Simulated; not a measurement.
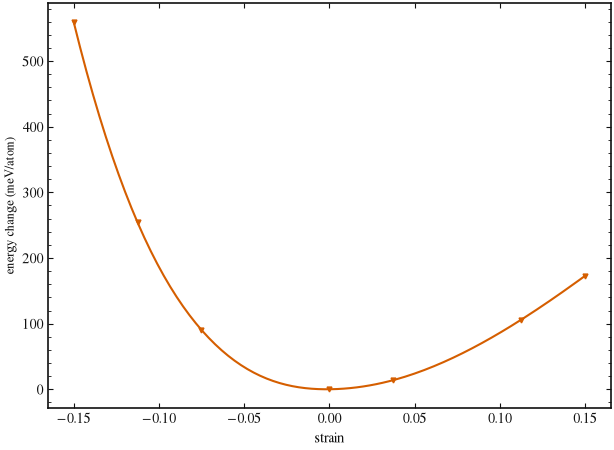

The picture above shows the energy change against strain for TiO, space group Pm-3m (No. 221).

Starting cell:
```xyz
6
Lattice="4.0335 0.0000 0.0000 0.0000 4.0335 0.0000 0.0000 0.0000 4.0335" Properties=species:S:1:pos:R:3 pbc="T T T"
Ti    2.0168    2.0168    0.0000
Ti    0.0000    2.0168    2.0168
Ti    2.0168    0.0000    2.0168
O     0.0000    2.0168    0.0000
O     2.0168    0.0000    0.0000
O     0.0000    0.0000    2.0168
```

Computed with an electronic-structure code: homogeneous strain of a crystal along one Voigt pattern with engineering shear, fractional coordinates fixed, by plane-wave density functional theory with PAW datasets, free energies less that of the undisturbed cell, pressure positive in compression; scalar-relativistic. Level: PBEsol, no spin polarisation.

```csv
setting,value
wave cutoff,420 eV
k mesh,12×12×12
occupations,Gaussian
smearing width,0.15 eV
k shift,"(0, 0, 0) (mesh steps)"
start,relaxed
strain pattern,"(0, 1, 0, 0, 0, 0) (xx yy zz yz xz xy with engineering shear)"
```

From this curve and the settings, what does the calculation give for the tensile stress summed over the strain pattern and pressure at the same points?

The tensile stress summed over the strain pattern rises from −155 GPa at strain −0.1500 to 28 GPa at 0.1500, and changes sign near 0.000. The pressure falls from 69.1 GPa at strain −0.1500 to −18.7 GPa at 0.1500, and changes sign near 0.000.

```csv
strain,tensile stress summed over the strain pattern (GPa),pressure (GPa)
-0.1500,-155,69.1
-0.1125,-88,42.7
-0.0750,-43,23.7
0.0000,0,0.0
0.0375,10,-7.2
0.1125,24,-16.1
0.1500,28,-18.7
```

Caveats: no spin polarisation, a magnetic state may lie lower.

Timing: 7 of the runs behind this (PBEsol single point; inputs of 6 atoms) needed 22 to 49 s of wall time each (median 41 s), on one thread of Intel Xeon at 2.5 GHz (Skylake/Cascade Lake). Launch command: `dft run input.yaml --threads 1 --pin off --max-ram 2560MiB --backend cpu --events-out ev --progress --plain --runs-dir out`. The hosts were shared, and the program was a development build.
